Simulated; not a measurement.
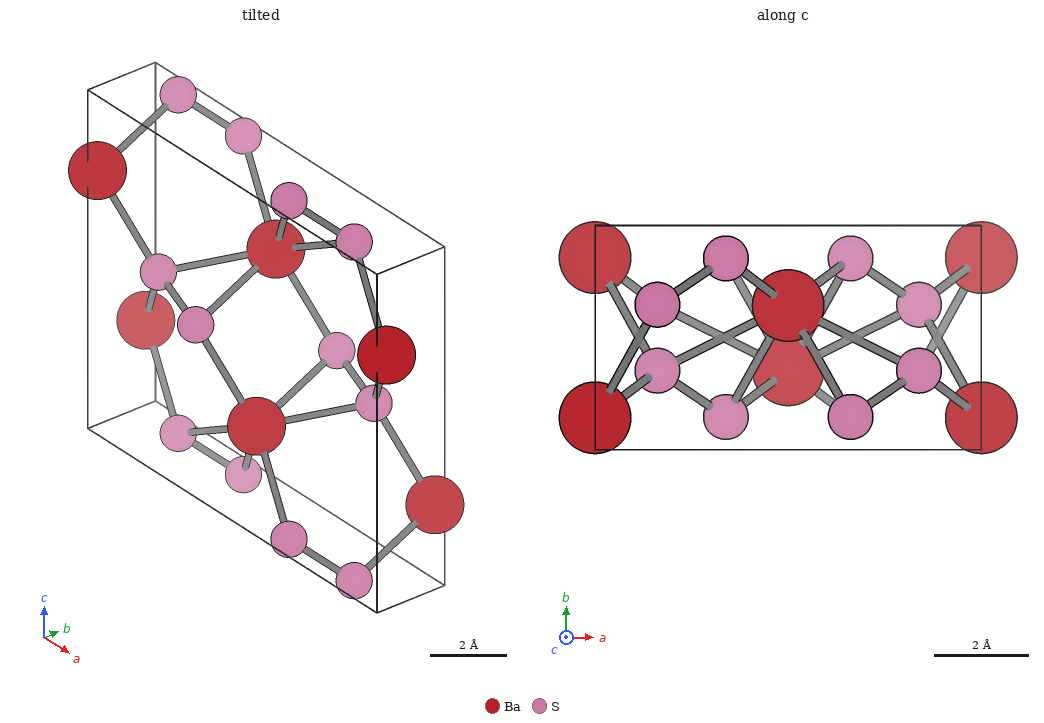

Crystal structure, ball-and-stick style, seen slightly off an axis and along the c axis. The parallelepiped is the conventional unit cell.

BaS$_{2}$, space group C2/c (No. 15), a = 9.354 Å, b = 4.786 Å, c = 9.071 Å, α = 90.00°, β = 118.28°, γ = 90.00°. The structure comes from a structure based on an entry of the Crystallography Open Database. Earlier steps of the study, as a rule a relaxation of our own, may have changed the cell and positions, so they can lie some per cent off the listed ones. The program was used for an electronic-structure calculation on it.

This one geometry was computed with an electronic-structure code (DFT, plane waves, PAW) at three levels of theory: PBE, r2SCAN and HSE06. It was relaxed beforehand with r2SCAN.

How does the band gap change with the level of theory?

Answer. PBE: a gap of 1.63 eV, indirect; r2SCAN: a gap of 1.95 eV, indirect; HSE06: a gap of 2.73 eV, indirect.

Collect the results in a table.

Answer.
| level | cutoff (eV) | k-mesh of the run's cell | gap (eV) | pressure (GPa) |
| --- | --- | --- | --- | --- |
| PBE | 420 | 6×6×4 | 1.63 | 0.4 |
| r2SCAN | 500 | 6×6×4 | 1.95 | 0.0 |
| HSE06 | 420 | 4×4×2 | 2.73 | -0.3 |

Gaps are taken on the k-mesh, the band path or extra points of each run.

Wall-clock times with 6 atoms in the input: PBE single point, 5.2 s; r2SCAN single point, 10 s; HSE06 single point, 86 s. They ran on 4 threads of Arm Neoverse V1. The times give a sense of scale, and aren't a controlled comparison. The hosts were shared, and the program was a development build.
